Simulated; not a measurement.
**Single-point calculation of Si**

The run: single-point calculation of Si (I4/mmm, 64 atoms in the cell). Method and program: DFT PBE, scalar-relativistic, plane waves, PAW, no spin polarisation.

The structure derives from a Materials Project entry.

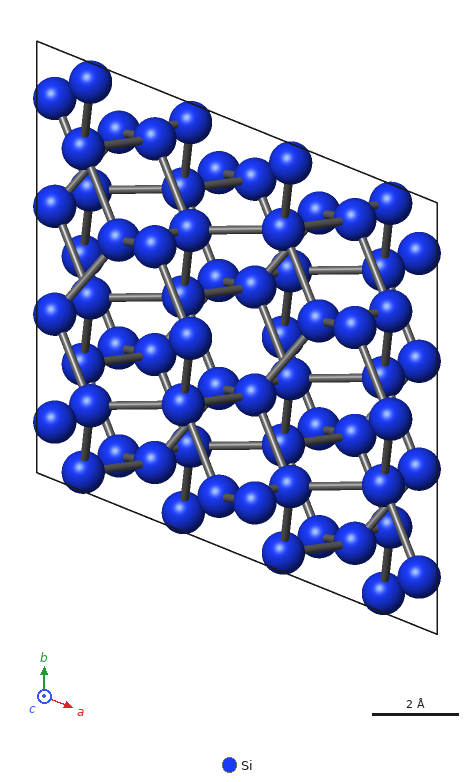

**Figure 1.** The structure as given in the input (ball-and-stick view of the cell of the calculation, along the c axis). An atom can appear more than once, as a periodic image.

The input
```yaml
crystal:
  lattice:
    - [6.650888, 6.650889, 3.844771]
    - [-9.976333, 3.325444, 1.922386]
    - [3.325444, -9.976333, 9.611928]
  atoms:
    - { symbol: Si, position: [0.134101, 0.9553, 0.9553] }
    - { symbol: Si, position: [0.384101, 0.7053, 0.7053] }
    - { symbol: Si, position: [0.134101, 0.7053, 0.2053] }
    - { symbol: Si, position: [0.634101, 0.4553, 0.4553] }
    - { symbol: Si, position: [0.884101, 0.2053, 0.2053] }
    - { symbol: Si, position: [0.384101, 0.4553, 0.9553] }
    - { symbol: Si, position: [0.634101, 0.2053, 0.7053] }
    - { symbol: Si, position: [0.134101, 0.4553, 0.4553] }
    - { symbol: Si, position: [0.384101, 0.2053, 0.2053] }
    - { symbol: Si, position: [0.134101, 0.2053, 0.7053] }
    - { symbol: Si, position: [0.884101, 0.9553, 0.4553] }
    - { symbol: Si, position: [0.634101, 0.9553, 0.9553] }
    - { symbol: Si, position: [0.884101, 0.7053, 0.7053] }
    - { symbol: Si, position: [0.384101, 0.9553, 0.4553] }
    - { symbol: Si, position: [0.634101, 0.7053, 0.2053] }
    - { symbol: Si, position: [0.884101, 0.4553, 0.9553] }
    - { symbol: Si, position: [0.115899, 0.5447, 0.0447] }
    - { symbol: Si, position: [0.365899, 0.2947, 0.7947] }
    - { symbol: Si, position: [0.615899, 0.0447, 0.5447] }
    - { symbol: Si, position: [0.115899, 0.2947, 0.2947] }
    - { symbol: Si, position: [0.365899, 0.0447, 0.0447] }
    - { symbol: Si, position: [0.115899, 0.0447, 0.5447] }
    - { symbol: Si, position: [0.865899, 0.7947, 0.2947] }
    - { symbol: Si, position: [0.615899, 0.7947, 0.7947] }
    - { symbol: Si, position: [0.865899, 0.5447, 0.5447] }
    - { symbol: Si, position: [0.365899, 0.7947, 0.2947] }
    - { symbol: Si, position: [0.615899, 0.5447, 0.0447] }
    - { symbol: Si, position: [0.115899, 0.7947, 0.7947] }
    - { symbol: Si, position: [0.365899, 0.5447, 0.5447] }
    - { symbol: Si, position: [0.865899, 0.2947, 0.7947] }
    - { symbol: Si, position: [0.615899, 0.2947, 0.2947] }
    - { symbol: Si, position: [0.865899, 0.0447, 0.0447] }
    - { symbol: Si, position: [0.0447, 0.134101, 0.9553] }
    - { symbol: Si, position: [0.2947, 0.884101, 0.7053] }
    - { symbol: Si, position: [0.5447, 0.634101, 0.4553] }
    - { symbol: Si, position: [0.0447, 0.884101, 0.2053] }
    - { symbol: Si, position: [0.2947, 0.634101, 0.9553] }
    - { symbol: Si, position: [0.0447, 0.634101, 0.4553] }
    - { symbol: Si, position: [0.7947, 0.384101, 0.2053] }
    - { symbol: Si, position: [0.5447, 0.384101, 0.7053] }
    - { symbol: Si, position: [0.7947, 0.134101, 0.4553] }
    - { symbol: Si, position: [0.2947, 0.384101, 0.2053] }
    - { symbol: Si, position: [0.5447, 0.134101, 0.9553] }
    - { symbol: Si, position: [0.0447, 0.384101, 0.7053] }
    - { symbol: Si, position: [0.2947, 0.134101, 0.4553] }
    - { symbol: Si, position: [0.7947, 0.884101, 0.7053] }
    - { symbol: Si, position: [0.5447, 0.884101, 0.2053] }
    - { symbol: Si, position: [0.7947, 0.634101, 0.9553] }
    - { symbol: Si, position: [0.2053, 0.615899, 0.7947] }
    - { symbol: Si, position: [0.4553, 0.365899, 0.5447] }
    - { symbol: Si, position: [0.7053, 0.115899, 0.2947] }
    - { symbol: Si, position: [0.2053, 0.365899, 0.0447] }
    - { symbol: Si, position: [0.4553, 0.115899, 0.7947] }
    - { symbol: Si, position: [0.2053, 0.115899, 0.2947] }
    - { symbol: Si, position: [0.9553, 0.865899, 0.0447] }
    - { symbol: Si, position: [0.7053, 0.865899, 0.5447] }
    - { symbol: Si, position: [0.9553, 0.615899, 0.2947] }
    - { symbol: Si, position: [0.4553, 0.865899, 0.0447] }
    - { symbol: Si, position: [0.7053, 0.615899, 0.7947] }
    - { symbol: Si, position: [0.2053, 0.865899, 0.5447] }
    - { symbol: Si, position: [0.4553, 0.615899, 0.2947] }
    - { symbol: Si, position: [0.9553, 0.365899, 0.5447] }
    - { symbol: Si, position: [0.7053, 0.365899, 0.0447] }
    - { symbol: Si, position: [0.9553, 0.115899, 0.7947] }
basis:
  ecutwfc: 420
  fft_grid_basis: typed
kpoints:
  mp_grid: { grid: [1, 1, 1] }
hamiltonian:
  xc: pbe
  pseudopotentials: { kind: paw }
scf:
  occupations: { method: gaussian, width: 0.05 }
output:
  forces: true
  stress: false
  eigenvalues: true
  bader: false
  write_density: true
  volumetric_format: npy
```

Launch command:
```bash
dft run input.yaml --threads 4 --pin off --max-ram 10240MiB --backend cpu --events-out ev --progress --plain --runs-dir out
```

The program's output
```
Engine: dft, aarch64-unknown-linux-gnu
Pseudopotentials: kind: paw
Pseudopotential: Si, paw, valence charge 4, recommended cutoff 420 eV (normal), Si.paw
Functional definition: PBE
  parameter kappa = 0.804
  parameter beta = 0.06672455060314922
  exchange = pbe_x(kappa = kappa, mu = beta*pi^2/3)
  correlation = pbe_c(beta = beta)
Crystal: 64 atoms, lattice volume = 1360.567 Å³
Basis set: ecut = 420 eV, 26559 PW (Γ), exchange–correlation on 144×144×192 points (8 copies of the dense FFT grid, shifted against one another)
Bands: 192, of which v1, the nominal top of the filled ones, is band 128 counted from 1 (127 counted from 0)
Symmetry: 32 space group operations
Space group: I4/mmm (ITA 139), of the structure as read, at distance tolerance 1.1e-4 Å
k-points: 1
Non-local potential: Si, projectors of the file, l = 0: 2, l = 1: 2, l = 2: 2
PAW form: soft (Blöchl's): semilocal exchange-correlation on the pseudo side does not see the compensation charge
PAW one-centre angular grid: Si, 110 points (default); XC on 64 Gauss nodes
Initial density: superposition of atomic densities (neutral atoms: chi_scale 0, normalization atom), corrected by the library's trained network
Initial wavefunctions: pseudopotential atomic-orbital guess
Functional: x = pbe(κ = 0.804, μ = 0.2195149727645171), c = pbe(β = 0.06672455060314922)
SCF iter   1: F=—  HF=-40683.935183 eV  |F-HF|=—  |Δ(HF+E_count)|=         —  Δρ=2.54e-3  dr2=1.53e-1  ethr=1.77e-3  ⟨swp⟩=6.0  Hψ=923  notcnv=0  defer=18
preconditioner: auto → Resta (q_TF=auto, 2.065 Å⁻¹)  ε∞=5.4  [insulator: Δε(μ)=1.291 eV  Ē_g=7.722 eV  σ=0.050 eV  W_gap=1.00  n_scr=204 (ndim 8)  ℏωp=16.1 eV  f_vac=0.000  D(μ)=0.00/eV (n_scr^D=0)  ε∞_Penn≈5.4]
SCF iter   2: F=—  HF=-40683.911017 eV  |F-HF|=—  |Δ(HF+E_count)|=   2.42e-2  Δρ=1.41e-3  dr2=4.19e-2  ethr=5.98e-5  ⟨swp⟩=3.0  Hψ=329  notcnv=0  defer=28
SCF iter   3: F=—  HF=-40683.904765 eV  |F-HF|=—  |Δ(HF+E_count)|=   6.25e-3  Δρ=2.02e-4  dr2=8.25e-4  ethr=1.64e-5  ⟨swp⟩=2.0  Hψ=245  notcnv=0
automatic band count: iteration 3 solves 148 bands in place of 192: the levels show a gap, and the empty bands left out lie too high to hold charge; the band table lists the bands solved (type scf.n_extra_bands for more)
SCF iter   4: F=—  HF=-40683.905572 eV  |F-HF|=—  |Δ(HF+E_count)|=   8.07e-4  Δρ=6.74e-5  dr2=1.07e-4  ethr=3.22e-7  ⟨swp⟩=2.0  Hψ=262  notcnv=0
SCF iter   5: F=—  HF=-40683.905915 eV  |F-HF|=—  |Δ(HF+E_count)|=   3.42e-4  Δρ=1.17e-5  dr2=2.80e-6  ethr=4.18e-8  ⟨swp⟩=2.0  Hψ=255  notcnv=0
SCF iter   6: F=—  HF=-40683.905815 eV  |F-HF|=—  |Δ(HF+E_count)|=   9.95e-5  Δρ=2.93e-6  dr2=1.82e-7  ethr=1.09e-9  ⟨swp⟩=2.0  Hψ=262  notcnv=0
SCF iter   7: F=-40683.905815 eV  HF=-40683.905815 eV  |F-HF|=8.53e-9  |Δ(HF+E_count)|=   1.15e-7  Δρ=7.71e-7  dr2=1.50e-8  ethr=3.91e-11  ⟨swp⟩=11.0  Hψ=646  notcnv=0
SCF 1 converged in 7 iterations: F = -40683.905815 eV  dr2 = 1.50e-8
  greatest PAW one-centre occupation: 0.636 electrons in one spin orbital (limit 2), on the Si atom at site 63 (counted from 0), in its partial waves of l = 0
SCF converged after 7 iterations
Free energy (F): -40683.905815 eV
Harris-Foulkes:  -40683.905815 eV  (|F-HF|=8.53e-9)
Internal energy: -40683.905815 eV  (E = F + TS)
E sigma→0 (E₀):  -40683.905815 eV
Fermi energy:    5.932185 eV
--- Per-component energies (eV) ---
  E_band       = 160.847444
  E_kinetic    = 2579.416731
  E_local      = -2221.303783  (includes V_loc(G=0)·N_el)
  E_nonlocal   = 1661.545985
  E_hartree    = 641.886110
  E_xc         = -3526.998303
  E_vxc        = -2984.310335  (∫ρ·V_xc dr)
  E_paw        = -32817.951836  (= ΣΔE_a)
  E_vpaw       = -158.277322  (= ΣTr[D̂ρ^β])
  E_aug_tail   = 0.000403  (compensation charges beyond the density's cutoff)
  E_ewald      = -7000.501123
  E_smearing   = -0.000000  (= −TS)
  E_closure    = 0.000000  (closes the sum)
  Σ components = -40683.905815   (vs F -40683.905815, Δ=0.00e0)
--- Forces (eV/Å), atoms counted from 1 ---
  atom   1  Si     0.01428828     0.00999227    -0.23349949
  atom   2  Si     0.01428828     0.00999227    -0.23349949
  atom   3  Si     0.01428828     0.00999227    -0.23349949
  atom   4  Si     0.01428828     0.00999227    -0.23349949
  atom   5  Si     0.01428828     0.00999227    -0.23349949
  atom   6  Si     0.01428828     0.00999227    -0.23349949
  atom   7  Si     0.01428828     0.00999227    -0.23349949
  atom   8  Si     0.01428828     0.00999227    -0.23349949
  atom   9  Si     0.01428828     0.00999227    -0.23349949
  atom  10  Si     0.01428828     0.00999227    -0.23349949
  atom  11  Si     0.01428828     0.00999227    -0.23349949
  atom  12  Si     0.01428828     0.00999227    -0.23349949
  atom  13  Si     0.01428828     0.00999227    -0.23349949
  atom  14  Si     0.01428828     0.00999227    -0.23349949
  atom  15  Si     0.01428828     0.00999227    -0.23349949
  atom  16  Si     0.01428828     0.00999227    -0.23349949
  atom  17  Si    -0.01428828    -0.00999227     0.23349949
  atom  18  Si    -0.01428828    -0.00999227     0.23349949
  atom  19  Si    -0.01428828    -0.00999227     0.23349949
  atom  20  Si    -0.01428828    -0.00999227     0.23349949
  atom  21  Si    -0.01428828    -0.00999227     0.23349949
  atom  22  Si    -0.01428828    -0.00999227     0.23349949
  atom  23  Si    -0.01428828    -0.00999227     0.23349949
  atom  24  Si    -0.01428828    -0.00999227     0.23349949
  atom  25  Si    -0.01428828    -0.00999227     0.23349949
  atom  26  Si    -0.01428828    -0.00999227     0.23349949
  atom  27  Si    -0.01428828    -0.00999227     0.23349949
  atom  28  Si    -0.01428828    -0.00999227     0.23349949
  atom  29  Si    -0.01428828    -0.00999227     0.23349949
  atom  30  Si    -0.01428828    -0.00999227     0.23349949
  atom  31  Si    -0.01428828    -0.00999227     0.23349949
  atom  32  Si    -0.01428828    -0.00999227     0.23349949
  atom  33  Si    -0.03327531     0.04359216    -0.04348739
  atom  34  Si    -0.03327531     0.04359216    -0.04348739
  atom  35  Si    -0.03327531     0.04359216    -0.04348739
  atom  36  Si    -0.03327531     0.04359216    -0.04348739
  atom  37  Si    -0.03327531     0.04359216    -0.04348739
  atom  38  Si    -0.03327531     0.04359216    -0.04348739
  atom  39  Si    -0.03327531     0.04359216    -0.04348739
  atom  40  Si    -0.03327531     0.04359216    -0.04348739
  atom  41  Si    -0.03327531     0.04359216    -0.04348739
  atom  42  Si    -0.03327531     0.04359216    -0.04348739
  atom  43  Si    -0.03327531     0.04359216    -0.04348739
  atom  44  Si    -0.03327531     0.04359216    -0.04348739
  atom  45  Si    -0.03327531     0.04359216    -0.04348739
  atom  46  Si    -0.03327531     0.04359216    -0.04348739
  atom  47  Si    -0.03327531     0.04359216    -0.04348739
  atom  48  Si    -0.03327531     0.04359216    -0.04348739
  atom  49  Si     0.03327531    -0.04359216     0.04348739
  atom  50  Si     0.03327531    -0.04359216     0.04348739
  atom  51  Si     0.03327531    -0.04359216     0.04348739
  atom  52  Si     0.03327531    -0.04359216     0.04348739
  atom  53  Si     0.03327531    -0.04359216     0.04348739
  atom  54  Si     0.03327531    -0.04359216     0.04348739
  atom  55  Si     0.03327531    -0.04359216     0.04348739
  atom  56  Si     0.03327531    -0.04359216     0.04348739
  atom  57  Si     0.03327531    -0.04359216     0.04348739
  atom  58  Si     0.03327531    -0.04359216     0.04348739
  atom  59  Si     0.03327531    -0.04359216     0.04348739
  atom  60  Si     0.03327531    -0.04359216     0.04348739
  atom  61  Si     0.03327531    -0.04359216     0.04348739
  atom  62  Si     0.03327531    -0.04359216     0.04348739
  atom  63  Si     0.03327531    -0.04359216     0.04348739
  atom  64  Si     0.03327531    -0.04359216     0.04348739
  max |Σ_I F_I| component: 1.12e-15 eV/Å
--- Band table (eV) ---
  k-point 0: bands = ["-6.2177", "-5.5448", "-5.5448", "-5.2179", "-4.9517", "-4.9517", "-4.9422", "-4.9422", "-4.8336", "-4.8336", "-4.3192", "-4.3192", "-4.2660", "-4.2535", "-4.2535", "-4.2520", "-4.2510", "-4.1683", "-4.1683", "-3.3101", "-3.3101", "-3.2895", "-3.2895", "-3.2821", "-3.2821", "-2.4793", "-2.4793", "-2.3731", "-2.3697", "-2.1103", "-2.1103", "-2.0028", "-2.0028", "-1.9925", "-1.9676", "-1.9676", "-1.7805", "-1.7805", "-1.6430", "-1.6421", "-0.8987", "-0.8987", "-0.8977", "-0.8977", "-0.6119", "-0.6119", "-0.3478", "-0.3478", "-0.3171", "-0.3133", "0.2609", "0.2661", "0.4978", "0.6553", "0.6553", "0.8828", "1.0380", "1.0380", "1.0624", "1.0624", "1.1154", "1.1154", "1.4222", "1.4222", "1.4804", "1.4843", "1.5929", "1.5929", "1.7635", "1.7635", "1.9060", "1.9060", "1.9092", "1.9092", "2.0656", "2.1698", "2.1698", "2.3369", "2.3409", "2.4235", "2.4235", "2.5676", "2.5676", "2.9588", "2.9588", "2.9656", "2.9656", "3.0080", "3.0546", "3.0546", "3.1825", "3.1825", "3.2275", "3.2275", "3.4138", "3.4138", "3.4624", "3.4635", "3.5408", "3.5408", "3.6561", "3.6561", "3.6571", "3.6571", "3.6578", "3.6578", "3.8418", "3.9581", "4.1965", "4.2034", "4.2034", "4.2054", "4.2054", "4.2857", "4.2857", "4.3267", "4.3596", "4.4091", "4.4098", "4.5230", "4.5230", "4.9520", "4.9520", "5.0822", "5.0822", "5.2744", "5.2744", "5.2780", "6.5872", "6.5872", "6.6826", "6.6848", "6.7197", "6.7197", "7.0957", "7.0957", "7.1047", "7.1047", "7.2456", "7.3268", "7.3268", "7.4251", "7.4340", "7.4713", "7.4846", "7.4846", "7.7336", "7.7999"]
```

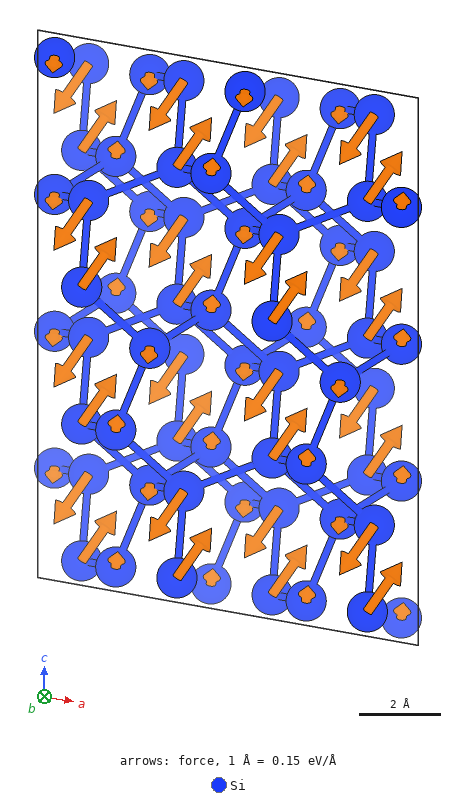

**Figure 2.** Forces on the atoms as orange arrows (ball-and-stick view of the cell of the calculation, along the b axis). The largest act on Si1, Si2, Si3, Si4, Si5, Si6 and 26 more (0.23 eV/Å). Atoms are counted from 1 in the order of the input and aren't labelled in the picture. 

Summary

```tsv
quantity	value
outcome	converged
space group (tolerance 0.01 Å)	I4/mmm (139)
electrons treated	256
free energy	−40683.9058 eV
Fermi energy	5.932 eV
gap on the k-point mesh	1.31 eV
largest force (length of the vector)	0.234 eV/Å
hardware	4 threads of Arm Neoverse V2, 24 GiB of memory available, shared host
wall time	4.8 s (CPU time 18 s)
peak memory	1.1 GiB
```

The mesh needn't hold the band edges, so the true gap of this method can differ. The k-point mesh may be coarse for a cell of this size, so the results may not be converged.
